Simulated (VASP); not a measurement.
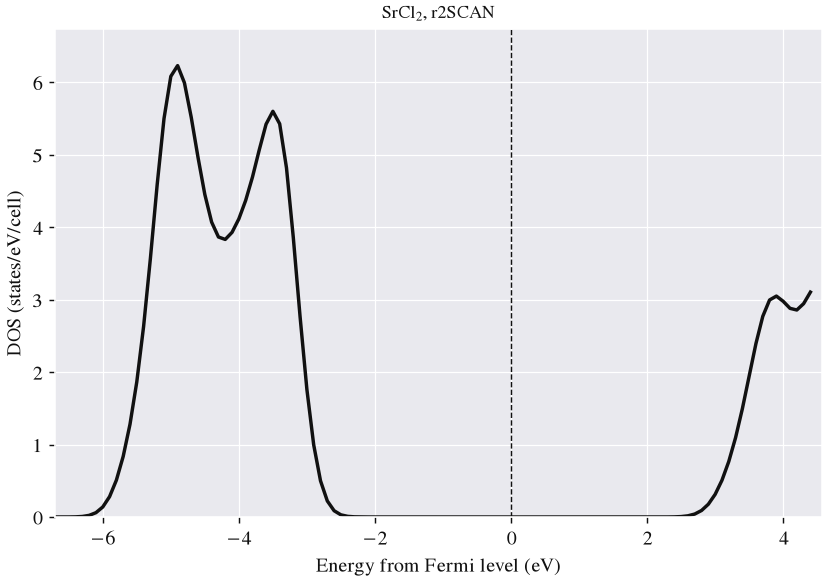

Density of states. Energies are counted from the Fermi level, put mid-gap where there is a gap. The DOS curve is built from the levels of the k mesh with Gaussians 0.55 eV wide, which also blur the band edges; ripples of that width can come from the mesh.

This input was run:

INCAR:
```
SYSTEM = SrCl2
PREC = Accurate
ENCUT = 520
EDIFF = 1E-6
ISMEAR = 0
SIGMA = 0.02
LREAL = .False.
LASPH = .True.
NELM = 100
ALGO = Normal
ISIF = 2
LWAVE = .False.
LCHARG = .False.
METAGGA = R2SCAN
LMIXTAU = .True.
```

KPOINTS:
```
regular mesh
0
Gamma
  8 8 8
  0 0 0
```

POSCAR:
```
SrCl2
1.0
    0.0000000000      3.4883500000      3.4883500000
    3.4883500000      0.0000000000      3.4883500000
    3.4883500000      3.4883500000      0.0000000000
Sr Cl
1 2
Direct
    0.0000000000      0.0000000000      0.0000000000
    0.7500000000      0.7500000000      0.7500000000
    0.2500000000      0.2500000000      0.2500000000
```

KPOINTS_OPT:
```
path GXWKGLUWLK,UX
20
line-mode
reciprocal
 0.0000000000  0.0000000000  0.0000000000  G
 0.5000000000  0.0000000000  0.5000000000  X

 0.5000000000  0.0000000000  0.5000000000  X
 0.5000000000  0.2500000000  0.7500000000  W

 0.5000000000  0.2500000000  0.7500000000  W
 0.3750000000  0.3750000000  0.7500000000  K

 0.3750000000  0.3750000000  0.7500000000  K
 0.0000000000  0.0000000000  0.0000000000  G

 0.0000000000  0.0000000000  0.0000000000  G
 0.5000000000  0.5000000000  0.5000000000  L

 0.5000000000  0.5000000000  0.5000000000  L
 0.6250000000  0.2500000000  0.6250000000  U

 0.6250000000  0.2500000000  0.6250000000  U
 0.5000000000  0.2500000000  0.7500000000  W

 0.5000000000  0.2500000000  0.7500000000  W
 0.5000000000  0.5000000000  0.5000000000  L

 0.5000000000  0.5000000000  0.5000000000  L
 0.3750000000  0.3750000000  0.7500000000  K

 0.6250000000  0.2500000000  0.6250000000  U
 0.5000000000  0.0000000000  0.5000000000  X
```

System: fluorite-type SrCl₂, space group Fm-3m, 3 atoms in the primitive cell.

Level of theory: r2SCAN, VASP PAW PBE potentials, release 64 (Sr_sv, Cl), no spin polarisation, no spin-orbit coupling, 8×8×8 k mesh, 520 eV cutoff, Gaussian smearing of 0.02 eV; code VASP.

**Is there a gap at the Fermi level, and how wide?**

There is a gap; over the k points computed it is 5.97 eV.

The PAW data sets were made with another functional. LDA, GGA and most meta-GGA functionals understate gaps.

Cost: the r2SCAN band structure behind this (3 atoms in its input) took 9.9 min of wall time on one MPI rank of AMD EPYC 9R45 (Zen 5). The command was `mpirun -np 1 vasp_std > vasp.out`. The host was shared with other jobs.
